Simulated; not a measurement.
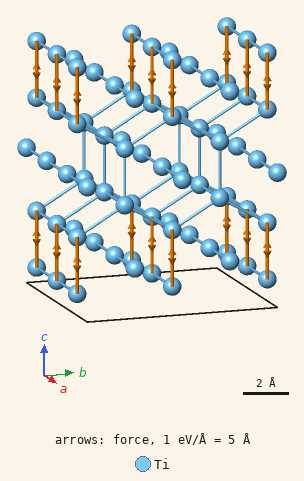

Starting geometry of a slab of composition Ti (cut from the P6/mmm phase) with the computed forces as orange arrows. A ball-and-stick model of the 3 × 2 repeat of the cell, outlined in the plane, without the vacuum, seen slightly off an axis.

Case: (1 0 0) slab, atoms relaxed. The slab is the (1 0 0) face of Ti.

Computed with DFT PBEsol, scalar-relativistic, plane waves, PAW.

The input:
```yaml
crystal:
  lattice:
    - [2.7987936488, 0.0, 0.0]
    - [0.0, 4.5152900513, 0.0]
    - [0.0, 0.0, 25.4276157062]
  atoms:
    - { symbol: Ti, position: [0.5, 0.0, 0.294954906] }
    - { symbol: Ti, position: [0.0, 0.5, 0.3462161795] }
    - { symbol: Ti, position: [0.5, 0.0, 0.397477453] }
    - { symbol: Ti, position: [0.5, 0.5, 0.4487387265] }
    - { symbol: Ti, position: [0.0, 0.0, 0.5] }
    - { symbol: Ti, position: [0.5, 0.5, 0.5512612735] }
    - { symbol: Ti, position: [0.5, 0.0, 0.602522547] }
    - { symbol: Ti, position: [0.0, 0.5, 0.6537838205] }
    - { symbol: Ti, position: [0.5, 0.0, 0.705045094] }
basis:
  ecutwfc: 420
kpoints:
  mp_grid: { grid: [12, 8, 1] }
hamiltonian:
  xc: pbesol
scf:
  occupations: { method: gaussian, width: 0.1 }
output:
  forces: true
  eigenvalues: true
  write_density: true
  write_potential: true
  elf: true
  volumetric_format: npy
relax:
  adjacent_minimum: "off"
  f_tol: 0.02
  max_steps: 60
efield:
  axis: 3
  dipole_correction: true
  ramp_width: 0.04
```

Launched with:
```bash
dft run input.yaml --threads 1 --pin off --max-ram 2560MiB --backend cpu --events-out ev --progress --plain --runs-dir out
```

> Is this structure relaxed? If not, where do the atoms go?

It isn't relaxed: the largest force vector, on Ti atoms, is 0.36 eV/Å. The final displacements follow the starting forces only in part (cosine between the two patterns 0.76). Over 4 accepted moves (7 points after the start) the energy falls by 30.3 meV per cell of the calculation. The largest force component goes from 0.36 to 0.0011 eV/Å. The line search rejected the trial steps at points 4, 6 of the run, counted from 0. 1 step only repeated the SCF at the same geometry. The largest moves relative to the layer's centre, 0.071 Å, are those of Ti1 and Ti9. Ti9 goes along the normal (−c). The cell doesn't change. Among the contacts that change: Ti1–Ti3 2.607 → 2.522 Å, Ti4–Ti6 2.607 → 2.574 Å, Ti1–Ti2 2.959 → 2.941 Å, Ti3–Ti4 2.607 → 2.622 Å. The run took 5.3 min on 1 thread of Intel(R) Xeon(R) 6975P-C (Granite Rapids), on a shared host, peak memory 0.92 GiB.
